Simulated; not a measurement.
## HfS$_{3}$: an electron-density study

Space group P2_1/m; not relaxed (largest force 0.5 eV/Å); the calculation finds a residual pressure of about 2 GPa at this fixed cell. The cell comes from a database of computed structures, not from a measurement.

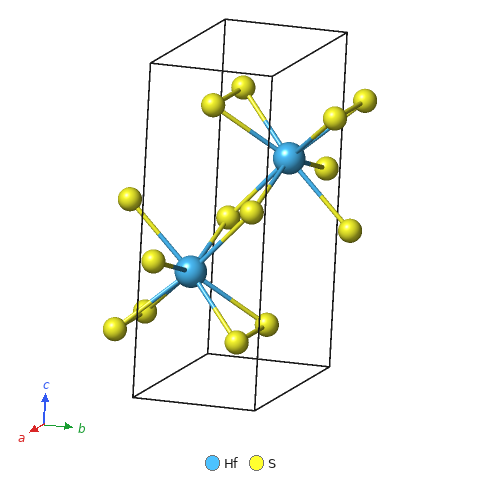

The conventional cell.

```
Hf S
1.0
     5.13401    0.00000    0.00000
     0.00000    3.59888    0.00000
    -1.20588    0.00000    9.08945
Hf S
2 6
Direct
  0.28558 0.75000 0.65136
  0.71442 0.25000 0.34864
  0.87573 0.75000 0.17818
  0.12427 0.25000 0.82182
  0.23770 0.25000 0.44810
  0.76230 0.75000 0.55190
  0.52716 0.25000 0.82195
  0.47284 0.75000 0.17805
```

All numbers below come from an electronic-structure code, DFT PBE, scalar-relativistic, plane waves, PAW.

Core electrons are frozen (PAW), so the maps are meaningful between the atoms, not at the nuclei.

## 1. Bonding charge

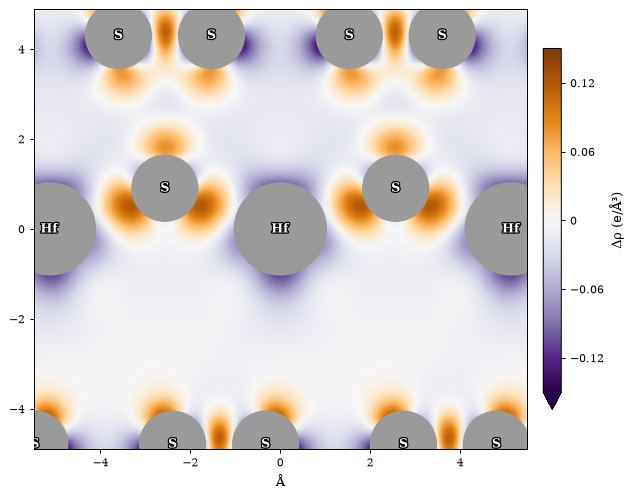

Bonding charge density, ρ(crystal) − Σ ρ(neutral atoms): a map on the (010) plane of the conventional cell, with grey discs over the atomic cores. Cores are masked to 1.0 Å (Hf) and 0.7 Å (S).

Describe the bonding charge.

Answer. S–S (2.07 Å): Δρ is +0.11 e/Å³ at the midpoint, where it peaks: a build-up of bond charge.
- Hf–S (2.58 Å): Δρ is +0.09 e/Å³ at the midpoint (this contact isn't in the plane drawn).
- Hf–Hf (3.60 Å): Δρ is −0.018 e/Å³ at the midpoint (this contact isn't in the plane drawn).
- Over the whole cell, outside the masked cores, the largest gain, 0.15 e/Å³, lies 1.0 Å from a sulfur nucleus and 1.6 Å from a hafnium one, and the largest loss lies at the edge of the masked core of S.
- The rearranged charge, half the integral of |Δρ|, is about 0.24 e an atom.
- Bader charges: Hf +2.08 and S −1.09 to −0.49 e.

## 2. States by energy

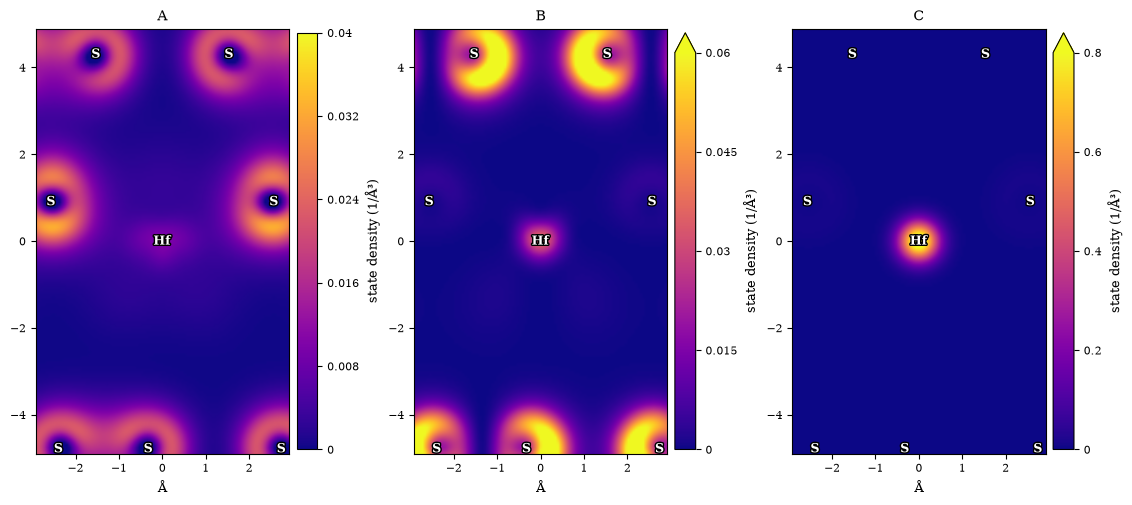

HfS$_{3}$: densities of the states in three energy windows, on the (010) plane of the conventional cell.

The windows, about the valence-band maximum, are −12.7 to −11.2 eV, −10.8 to −9.8 eV and −3.9 to −1.9 eV. Which panel shows which?

Answer. Panel A: −3.9 to −1.9 eV, the middle third of the upper valence band, mainly S 3p (80 %) and Hf 5d (15 %).
Panel B: −10.8 to −9.8 eV, a separate group of bands, mainly S 3s (80 %) and S 3p (10 %).
Panel C: −12.7 to −11.2 eV, a separate group of bands, mainly Hf 4f (85 %) and S 3s (10 %).
The characters are Löwdin shares on a minimal set of atomic orbitals.

## 3. Change of volume

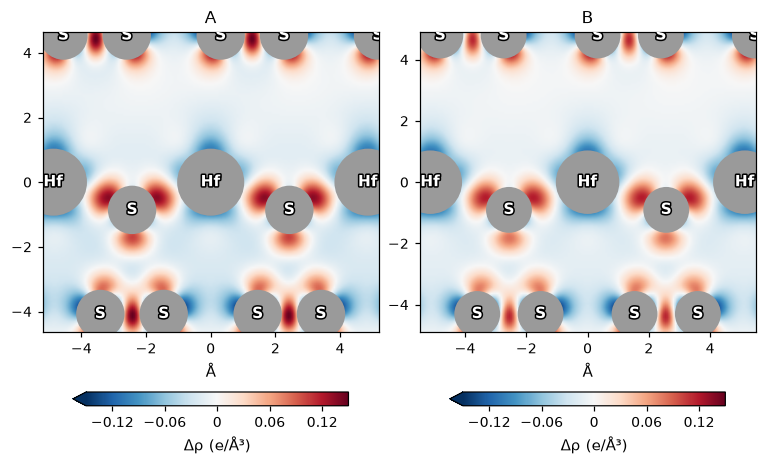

HfS$_{3}$: deformation density on the (010) plane of the conventional cell at two volumes, with the same fractional coordinates and one colour scale. Grey discs cover the cores.

Which panel is the larger cell, by how much, and what changes?

Answer. B is the larger cell: A has 85 % of the volume of B. From B to A, S–S goes from 2.07 to 1.96 Å, and Δρ at its midpoint from +0.11 to +0.15 e/Å³. The pressure is 2 GPa in B and 25 GPa in A. Bader charges in B: Hf +2.08 and S −1.09 to −0.49 e; in A: Hf +1.98 and S −1.05 to −0.46 e. The rearranged charge is 0.24 e an atom in B and 0.24 e in A. The scaled cell isn't relaxed: forces reach 3.5 eV/Å.

## 4. Moving an atom

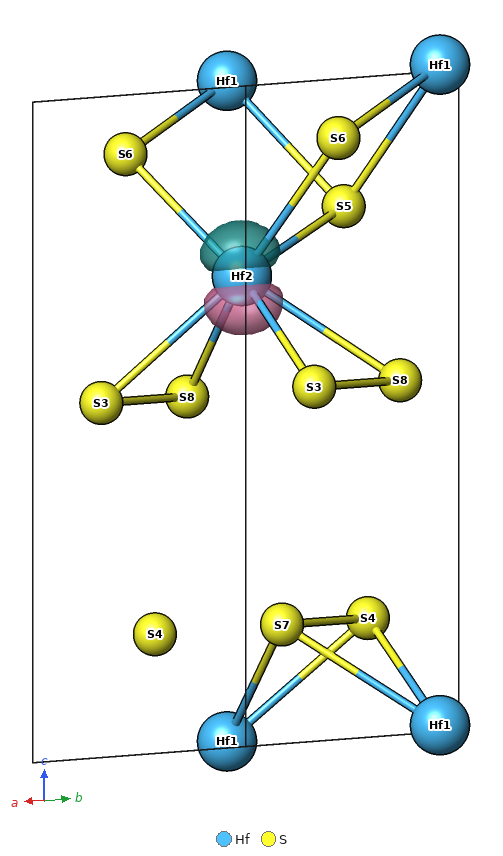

HfS$_{3}$: one atom of the 8-atom cell (and its periodic copies) was moved a little. Density after less density before, teal at +0.8 and pink at −0.8 e/Å³, seen along [110]; cell a = 5.13 Å, b = 3.60 Å, c = 9.17 Å, α = 90.00°, β = 97.56°, γ = 90.00°. The lobes lie largely inside the PAW sphere, where the density is a smoothed one.

Not relaxed before the move (largest force component 0.5 eV/Å).

Which atom moved, and which way?

Answer. Hf2 moved towards the teal lobe, upwards in the picture. In the run the shift was 0.05 Å roughly along [0 0 1] in the axes of the cell drawn.

How much does the computed force on the atom change?

Answer. The force on it changes by 0.94 eV/Å along the move, against it: a stiffness of about 19 eV/Å² for this sublattice shift.

## 5. Putting it together

Charge passes from Hf (Pauling electronegativity 1.30) to S (2.58), the direction that the scale predicts; the Bader charges fall short of whole formal charges, as they usually do. The two pressures give a mean stiffness −ΔP/Δln V of about 141 GPa over this range, with the atoms held at their fractional positions.

Cost: 4 timed runs behind this (inputs of 8 atoms) took 51 s to 1.9 min of wall time each, on 2 threads of Arm Neoverse N1. Launch command: `dft run input.yaml --threads 2 --pin off --max-ram 4096MiB --backend cpu --events-out ev --progress --plain --runs-dir out`. The hosts were shared, and the program was a development build.
